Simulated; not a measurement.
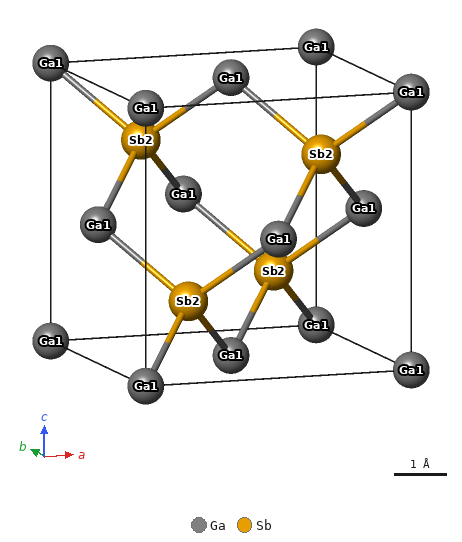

The structure as given in the input (ball-and-stick view of the cell 4 times as large as that of the calculation, set on its symmetry axes, seen slightly off an axis; atoms are numbered from 1 in the order of the input). Near neighbours in the crystal (not all of them lie inside the picture): Ga has 4 Sb at 2.36 Å; Sb has 4 Ga at 2.36 Å.

# GaSb: a failed or faulty run and its cure

System: GaSb (F-43m, 2 atoms in the cell, total charge −4).
Method of run A: DFT, PBEsol, plane waves, PAW, no spin polarisation.

The structure was made by swapping elements on the sites of another compound; it need not be a known phase. Some settings of this run were made unusual or wrong on purpose. Text and figures count atoms from 1; the logs count them from 0 in places.

**Input file, run A**
```yaml
crystal:
  lattice:
    - [0.0, 2.7243466274, 2.7243466274]
    - [2.7243466274, 0.0, 2.7243466274]
    - [2.7243466274, 2.7243466274, 0.0]
  atoms:
    - { symbol: Ga, position: [0.0, 0.0, 0.0] }
    - { symbol: Sb, position: [0.75, 0.75, 0.75] }
basis:
  ecutwfc: 420
kpoints:
  mp_grid: { grid: [12, 12, 12] }
hamiltonian:
  xc: pbesol
scf:
  occupations: { method: gaussian, width: 0.01 }
  max_iter: 50
output:
  forces: true
  eigenvalues: true
  stress: true
total_charge: -4
```

Launched with:
```bash
dft run input.yaml --threads 1 --pin off --max-ram 1331MiB --backend cpu --events-out ev --progress --plain --runs-dir out
```

Hardware: 1 thread of an x86-64 CPU, shared host.

**Output, shortened to warnings, some set-up lines, iterations and results (run A)**
```
Basis set: ecut = 420 eV, 749 PW (Γ), exchange–correlation on 54×54×54 points (8 copies of the dense FFT grid, shifted against one another)
Symmetry: 24 space group operations
k-points: 72 of 1728 (time reversal used)
Initial density: superposition of atomic densities (neutral atoms scaled as one to the charged cell's electrons: chi_scale 0, normalization atom), corrected by the library's trained network
[...]
SCF iter   1: F=—  HF=-10183.687311 eV  |F-HF|=—  |Δ(HF+E_count)|=         —  Δρ=1.76e0  dr2=8.20e2  ethr=1.77e-3  ⟨swp⟩=6.5  Hψ=7687  notcnv=0
SCF iter   2: F=—  HF=-10148.775712 eV  |F-HF|=—  |Δ(HF+E_count)|=    3.49e1  Δρ=6.51e-1  dr2=1.06e2  ethr=1.77e-3  ⟨swp⟩=6.7  Hψ=7734  notcnv=0  defer=24
SCF iter   3: F=—  HF=-10109.296513 eV  |F-HF|=—  |Δ(HF+E_count)|=    3.95e1  Δρ=3.64e-1  dr2=3.86e1  ethr=1.77e-3  ⟨swp⟩=7.6  Hψ=5729  notcnv=0  defer=8
SCF iter   4: F=—  HF=-10092.139010 eV  |F-HF|=—  |Δ(HF+E_count)|=    1.72e1  Δρ=2.05e-1  dr2=9.04e0  ethr=1.77e-3  ⟨swp⟩=5.3  Hψ=4956  notcnv=0  defer=10
SCF iter   5: F=—  HF=-10090.456302 eV  |F-HF|=—  |Δ(HF+E_count)|=    1.68e0  Δρ=1.09e-1  dr2=2.85e0  ethr=1.77e-3  ⟨swp⟩=3.6  Hψ=3273  notcnv=0  defer=9
SCF iter   6: F=—  HF=-10090.169813 eV  |F-HF|=—  |Δ(HF+E_count)|=   2.86e-1  Δρ=4.59e-2  dr2=4.93e-1  ethr=1.77e-3  ⟨swp⟩=3.4  Hψ=2799  notcnv=0  defer=10
SCF iter   7: F=—  HF=-10090.034125 eV  |F-HF|=—  |Δ(HF+E_count)|=   1.36e-1  Δρ=7.69e-3  dr2=1.70e-2  ethr=1.54e-3  ⟨swp⟩=2.7  Hψ=2758  notcnv=0  defer=10
SCF iter   8: F=—  HF=-10090.028746 eV  |F-HF|=—  |Δ(HF+E_count)|=   5.38e-3  Δρ=3.48e-3  dr2=3.08e-3  ethr=5.31e-5  ⟨swp⟩=3.6  Hψ=2710  notcnv=0  defer=16
SCF iter   9: F=—  HF=-10090.027840 eV  |F-HF|=—  |Δ(HF+E_count)|=   9.06e-4  Δρ=8.62e-4  dr2=1.93e-4  ethr=9.63e-6  ⟨swp⟩=3.2  Hψ=2705  notcnv=0  defer=14
SCF iter  10: F=—  HF=-10090.027780 eV  |F-HF|=—  |Δ(HF+E_count)|=   6.00e-5  Δρ=1.36e-5  dr2=9.80e-8  ethr=6.03e-7  ⟨swp⟩=2.2  Hψ=2505  notcnv=0  defer=11
SCF iter  11: F=—  HF=-10090.027777 eV  |F-HF|=—  |Δ(HF+E_count)|=   3.32e-6  Δρ=4.42e-6  dr2=3.53e-9  ethr=3.06e-10  ⟨swp⟩=5.4  Hψ=8390  notcnv=0
SCF iter  12: F=-10090.027777 eV  HF=-10090.027777 eV  |F-HF|=3.64e-12  |Δ(HF+E_count)|=   1.59e-9  Δρ=2.21e-7  dr2=9.16e-12  ethr=1.10e-11  ⟨swp⟩=1.9  Hψ=4277  notcnv=0
SCF 1 converged in 12 iterations: F = -10090.027777 eV  dr2 = 9.16e-12
SCF converged after 12 iterations
Free energy (F): -10090.027777 eV
Harris-Foulkes:  -10090.027777 eV  (|F-HF|=3.64e-12)
Internal energy: -10090.027646 eV  (E = F + TS)
E sigma→0 (E₀):  -10090.027711 eV
Entropy (-TS):   -0.000131 eV (-0.065 meV/atom)
Fermi energy:    16.074469 eV
--- Per-component energies (eV) ---
  E_band       = -100.836836
  E_kinetic    = 397.923249
  E_local      = -3391.315524  (includes V_loc(G=0)·N_el)
  E_nonlocal   = 802.817297
  E_hartree    = 1603.659849
  E_xc         = -256.700707
  E_vxc        = -220.092434  (∫ρ·V_xc dr)
  E_paw        = -6447.339281  (= ΣΔE_a)
  E_vpaw       = -897.488857  (= ΣTr[D̂ρ^β])
  E_aug_tail   = -0.000112  (compensation charges beyond the density's cutoff)
  E_ewald      = -2800.267252
  E_core_change = 1.194835  (= ΣΔE_core)
  E_smearing   = -0.000131  (= −TS)
  E_closure    = -0.000000  (closes the sum)
  E_deformation_potential = -74.009182  (in the stress; not in F)
  Σ components = -10090.027777   (vs F -10090.027777, Δ=0.00e0)
--- Forces (eV/Å), atoms counted from 1 ---
  atom   1  Ga     0.00000000    -0.00000000     0.00000000
  atom   2  Sb    -0.00000000     0.00000000     0.00000000
  max |Σ_I F_I| component: 8.33e-17 eV/Å
--- Stress (GPa, compression-positive) ---
       39.765513      -0.000000      -0.000000
        0.000000      39.765513       0.000000
       -0.000000       0.000000      39.765513
  P = ⅓ Tr σ = 39.7655 GPa (397.655 kbar)
```

Question: Diagnose this run and give a change of the input that cures it.

Answer: The input was spoiled on purpose: a charge that the system can't hold (`total_charge`). So large a charge makes the cell unphysical, and its energy depends on the uniform background. The run converged all the same; its numbers are those of the faulty input and shouldn't be used.

A run of the same system that converges differs from this input as follows (lines with − go, lines with + come):
```diff
-  max_iter: 50
-total_charge: -4
```

**Output, shortened to warnings, some set-up lines, iterations and results (run B)**
```
Basis set: ecut = 420 eV, 749 PW (Γ), exchange–correlation on 54×54×54 points (8 copies of the dense FFT grid, shifted against one another)
Symmetry: 24 space group operations
k-points: 72 of 1728 (time reversal used)
Initial density: superposition of atomic densities (neutral atoms: chi_scale 0, normalization atom), corrected by the library's trained network
[...]
SCF iter   1: F=—  HF=-10150.042978 eV  |F-HF|=—  |Δ(HF+E_count)|=         —  Δρ=3.81e-3  dr2=3.92e-3  ethr=1.77e-3  ⟨swp⟩=6.1  Hψ=6985  notcnv=0
SCF iter   2: F=—  HF=-10150.040941 eV  |F-HF|=—  |Δ(HF+E_count)|=   2.04e-3  Δρ=8.95e-4  dr2=1.90e-4  ethr=1.40e-5  ⟨swp⟩=2.7  Hψ=3220  notcnv=0
SCF iter   3: F=—  HF=-10150.040974 eV  |F-HF|=—  |Δ(HF+E_count)|=   3.39e-5  Δρ=4.83e-4  dr2=5.32e-5  ethr=6.77e-7  ⟨swp⟩=2.0  Hψ=2232  notcnv=0
SCF iter   4: F=—  HF=-10150.040983 eV  |F-HF|=—  |Δ(HF+E_count)|=   8.86e-6  Δρ=1.68e-4  dr2=6.52e-6  ethr=1.90e-7  ⟨swp⟩=2.0  Hψ=1945  notcnv=0
SCF iter   5: F=-10150.040988 eV  HF=-10150.040988 eV  |F-HF|=4.65e-8  |Δ(HF+E_count)|=   4.58e-6  Δρ=1.36e-5  dr2=5.00e-8  ethr=2.33e-8  ⟨swp⟩=2.0  Hψ=1920  notcnv=0
SCF iter   6: F=-10150.040988 eV  HF=-10150.040988 eV  |F-HF|=1.89e-9  |Δ(HF+E_count)|=   5.83e-8  Δρ=2.29e-6  dr2=2.57e-9  ethr=1.78e-10  ⟨swp⟩=3.0  Hψ=4721  notcnv=0
SCF 1 converged in 6 iterations: F = -10150.040988 eV  dr2 = 2.57e-9
SCF converged after 6 iterations
Free energy (F): -10150.040988 eV
Harris-Foulkes:  -10150.040988 eV  (|F-HF|=1.89e-9)
Internal energy: -10150.040988 eV  (E = F + TS)
E sigma→0 (E₀):  -10150.040988 eV
Fermi energy:    13.099607 eV
--- Per-component energies (eV) ---
  E_band       = -143.248256
  E_kinetic    = 335.472282
  E_local      = -3430.707703  (includes V_loc(G=0)·N_el)
  E_nonlocal   = 790.858150
  E_hartree    = 1613.428203
  E_xc         = -212.017074
  E_vxc        = -162.573240  (∫ρ·V_xc dr)
  E_paw        = -6448.002316  (= ΣΔE_a)
  E_vpaw       = -903.152994  (= ΣTr[D̂ρ^β])
  E_aug_tail   = -0.000113  (compensation charges beyond the density's cutoff)
  E_ewald      = -2800.267252
  E_core_change = 1.194835  (= ΣΔE_core)
  E_smearing   = -0.000000  (= −TS)
  E_closure    = -0.000000  (closes the sum)
  Σ components = -10150.040988   (vs F -10150.040988, Δ=0.00e0)
--- Forces (eV/Å), atoms counted from 1 ---
  atom   1  Ga    -0.00000000    -0.00000000     0.00000000
  atom   2  Sb     0.00000000    -0.00000000     0.00000000
  max |Σ_I F_I| component: 5.55e-17 eV/Å
--- Stress (GPa, compression-positive) ---
       39.706718      -0.000000      -0.000000
       -0.000000      39.706718       0.000000
       -0.000000       0.000000      39.706718
  P = ⅓ Tr σ = 39.7067 GPa (397.067 kbar)
```

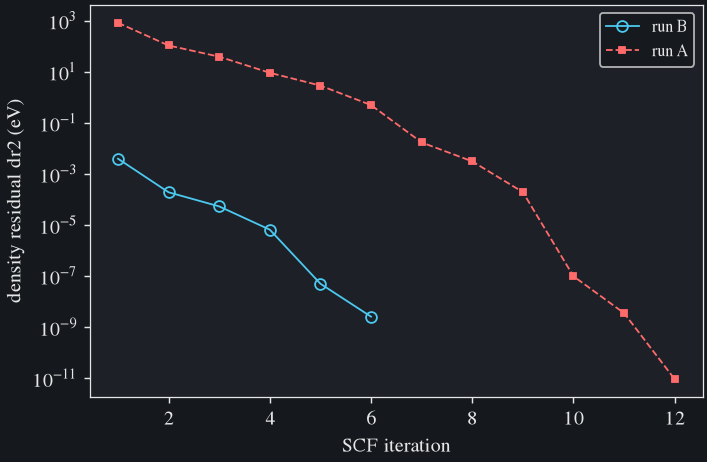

Convergence of the two runs: density residual dr2 against the SCF iteration. Run B takes 6 iterations in all, and run A takes 12.

**The two runs side by side**

| quantity | run A | run B |
| --- | --- | --- |
| outcome | converged | converged |
| free energy per atom (eV) | −5045.0139 | −5075.0205 |
| gap on the mesh (eV) | 0.00 | 0.08 |
| pressure (GPa) | 39.77 | 39.71 |
| largest force (eV/Å) | 0.000 | 0.000 |
| SCF iterations | 12 | 6 |
| irreducible k-points | 72 | 72 |
| plane waves at Γ | 749 | 749 |
| wall time (shared host) | 27 s | 11 s |

The total energies belong to different systems, so their difference says nothing on which is more stable or more accurate. A gap of 0.08 eV opens on the mesh, where run A has none. A charged cell is computed with a uniform neutralising background, so its energy and pressure depend on the cell and aren't those of a real crystal. The SCF takes 6 iterations against 12.

Notes on run B: The cell is under a pressure of 40 GPa at this level, so it is not at its volume of zero pressure.
